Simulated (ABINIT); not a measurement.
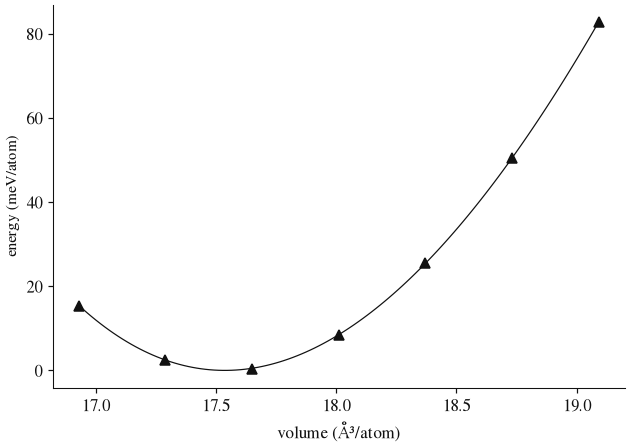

Plotted: energy against volume.

Calculation (ABINIT 10.8.3): plane-wave DFT, no spin polarisation; energies at scaled volumes of the given cell, shape and fractions fixed, counted from the fit's minimum, third-order Birch-Murnaghan fit. Level: BLYP with D3.

For which of these solids was it computed?
A. Ir, Fm-3m (No. 225)
B. Ta, Im-3m (No. 229)
C. HfN, Fm-3m (No. 225)

B, Ta: energy from 0.44 meV/atom to 82.82 meV/atom, V0 17.54 Å³/atom, B0 222 GPa. The others give: HfN, energy from 0.35 meV/atom to 48.65 meV/atom, V0 11.55 Å³/atom, B0 276 GPa; Ir, energy from 0 meV/atom to 112 meV/atom, V0 14.33 Å³/atom, B0 350 GPa.

For HfN, limits of the calculation: pressures at fixed basis lie under the slope of the energies.

For Ir, limits of the calculation: pressures at fixed basis lie under the slope of the energies.

For Ta, limits of the calculation: pressures at fixed basis lie under the slope of the energies.

Time and hardware: 3 timed runs behind this (BLYP+D3 equation of state) took 45 s to 2.7 min of wall time each, on one thread of various Arm Neoverse and Intel Xeon processors. Launch command: `abinit run.abi > log 2>&1`. The hosts were shared with other jobs.
